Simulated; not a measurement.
```yaml
crystal:
  lattice:
    - [3.95733, 0.00000, 0.00000]
    - [0.00000, 3.95733, 0.00000]
    - [0.00000, 0.00000, 8.43447]
  atoms:
    - { symbol: O, position: [0.50000, 0.50000, 0.00000] }
    - { symbol: O, position: [0.00000, 0.00000, 0.00000] }
    - { symbol: S, position: [0.50000, 0.00000, 0.66100] }
    - { symbol: S, position: [0.00000, 0.50000, 0.33900] }
    - { symbol: La, position: [0.50000, 0.00000, 0.14780] }
    - { symbol: La, position: [0.00000, 0.50000, 0.85220] }
    - { symbol: Cu, position: [0.50000, 0.50000, 0.50000] }
    - { symbol: Cu, position: [0.00000, 0.00000, 0.50000] }
```

Space group P4/nmm; not relaxed (largest force 0.4 eV/Å); computed pressure about 3 GPa in this cell; computed without spin polarisation.

Theory: DFT, PAW plane waves, r2SCAN.

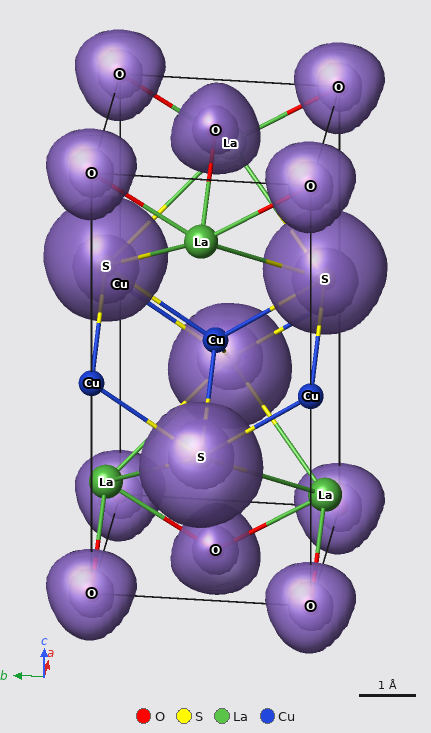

LaCuSO. Isosurface of the ELF at 0.75 (purple), seen at an oblique angle. Core shells are left out. Sticks mark near contacts.

Describe the localisation domains.

The surface consists of two regions wrapped around O (the valence shell of each) and two regions wrapped around S (the valence shell of each), counted in one cell of 8 atoms. Any copies at cell faces, edges or corners count once.

Values along some short contacts:
La–O (2.34 Å): the ELF peaks at about 0.80 in the valence shell of O, 0.6 Å from its nucleus, and drops to about 0.20 between the two atoms (an ionic contact with no shared pair). Cu–S (2.40 Å): the ELF peaks at about 0.85 in the valence shell of S, 0.8 Å from its nucleus, and is about 0.40 at the midpoint.

How much charge does the calculation move between the atoms?

Electrons move from La towards O and S. Bader charges: O −1.33, S −1.13, La +2.03 and Cu +0.43 e.

The run behind this (8 atoms in its input) needed 83 s (wall time) on one thread (processor not recorded). The program was a development build.
